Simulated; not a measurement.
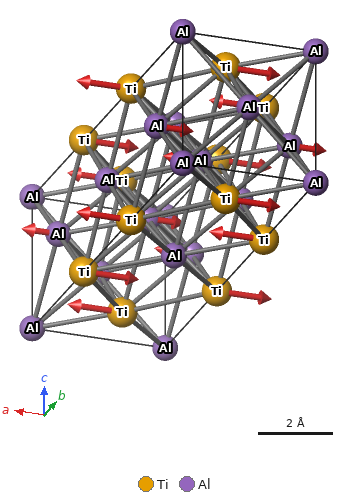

The lowest optical mode of crystalline TiAl2, space group Cmmm (No. 65), at the zone centre. Displacements are drawn as red arrows; their common scale and sign are arbitrary. A ball-and-stick model of the conventional cell (2 times the calculation's cell), seen from a free direction. Lengths and directions refer to the drawn axes.

Theory: DFT LDA, scalar-relativistic, plane waves, PAW. Settings: plane-wave cutoff 420 eV; k-point mesh 10 × 10 × 10; occupations fermi dirac; smearing width 0.15 eV; no spin polarisation.

The frequencies depend somewhat on the k-mesh and the smearing.

### Is the structure stable against all modes at this point?

Yes: this softest mode has a real frequency, and so have all others here. That speaks for this wave vector alone: the rest of the zone isn't judged here. This is the B₁g mode at 6.69 THz, the lowest optical level, Raman-active by symmetry. The Al (2a) and Al (2c) atoms stay at rest; all motion is along a; atoms of one kind move against one another, with no net shift of any sublattice; the kinetic energy is shared as Ti 82 %, Al 18 %.

A run of the LDA phonon calculation behind this needed 5.6 min of wall time on 2 threads of Intel Xeon Platinum 8259CL (Skylake/Cascade Lake), with a peak memory of 1.8 GiB. Command: `dft run input.yaml --threads 2 --pin off --max-ram 7168MiB --backend cpu --events-out ev --progress --plain --runs-dir out`. The host was shared, and the program was a development build.
